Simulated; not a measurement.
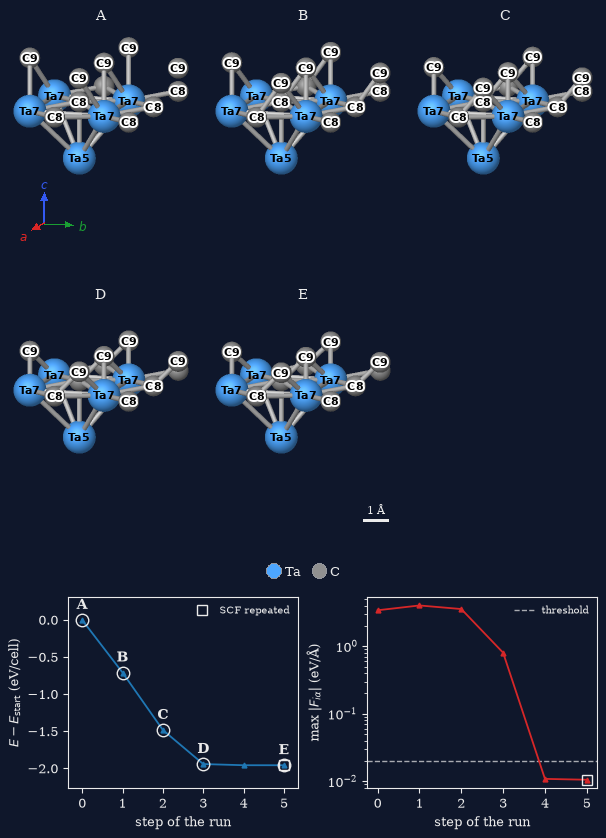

Frames of a constrained relaxation of a slab of composition Ta4C5 (cut from the Fm-3m phase), marked on the history of the run. Style: ball-and-stick. Shown: the atoms within 4.2 Å of the atom that moves most (axes of the 3 × 3 repeat of the cell, outlined in the plane, without the vacuum), slightly off an axis.

Case: C over the place (0/3, 1/3) of the surface cell, its height relaxed. The slab is the (1 0 0) face of TaC with C on it. 8 atoms are held fixed.

All numbers below come from DFT PBEsol, scalar-relativistic, plane waves, PAW.

The input:
```yaml
crystal:
  lattice:
    - [3.1393032037, 0.0, 0.0]
    - [0.0, 3.1393032037, 0.0]
    - [0.0, 0.0, 25.6594677507]
  atoms:
    - { symbol: Ta, position: [0.5, 0.5, 0.3312617425] }
    - { symbol: C, position: [0.0, 0.0, 0.3312617425] }
    - { symbol: Ta, position: [0.0, 0.0, 0.417772601] }
    - { symbol: C, position: [0.5, 0.5, 0.417772601] }
    - { symbol: Ta, position: [0.5, 0.5, 0.5016718268] }
    - { symbol: C, position: [0.0, 0.0, 0.5049818425] }
    - { symbol: Ta, position: [0.0, 0.0, 0.5850288796] }
    - { symbol: C, position: [0.5, 0.5, 0.5919529571] }
    - { symbol: C, position: [0.5, 0.8333333333, 0.6566464269] }
basis:
  ecutwfc: 420
kpoints:
  mp_grid: { grid: [9, 9, 1] }
hamiltonian:
  xc: pbesol
scf:
  occupations: { method: gaussian, width: 0.1 }
output:
  forces: true
  eigenvalues: true
relax:
  adjacent_minimum: "off"
  f_tol: 0.02
  max_steps: 25
  constraints: [{ sites: [0, 1, 2, 3, 4, 5, 6, 7] }, { site: 8, fix: xy }]
efield:
  axis: 3
  dipole_correction: true
  ramp_width: 0.04
```

Command:
```bash
dft run input.yaml --threads 2 --pin off --max-ram 5120MiB --backend cpu --events-out ev --progress --plain --runs-dir out
```

Q: Describe the path.

A: C9 moves most: 0.62 Å along the normal (−c). Ta stays in place. The cell stays as it was. Among the contacts that change: C8–C9 1.962 → 1.473 Å, Ta7–C9 2.473 → 2.052 Å. New near contacts form, among them: C8–C9 (1.96 → 1.47 Å). Bond angles that change, for instance: Ta7–C9–Ta7 78.8° → 99.8°. After 4 accepted moves (5 points after the start) the energy has fallen by 1.956 eV per cell of the calculation. The largest force component left free by the constraints goes from 3.4 to 0.011 eV/Å. 1 step only repeated the SCF at the same geometry. Cost: 42 s on 2 threads of Intel(R) Xeon(R) 6975P-C (Granite Rapids) (shared host), peak memory 0.61 GiB. From step 0 to 1: C9 moves most (0.20 Å), energy −0.708 eV per cell of the calculation. From step 1 to 2: C9 moves most (0.19 Å), energy −0.774 eV per cell of the calculation. From step 2 to 3: C9 moves most (0.20 Å), energy −0.458 eV per cell of the calculation. From step 3 to 5: C9 moves most (0.04 Å), energy −15.8 meV per cell of the calculation.

Limits of the set-up: the periodic images lie only 3.1 Å apart, so the values are limited by the cell's size.
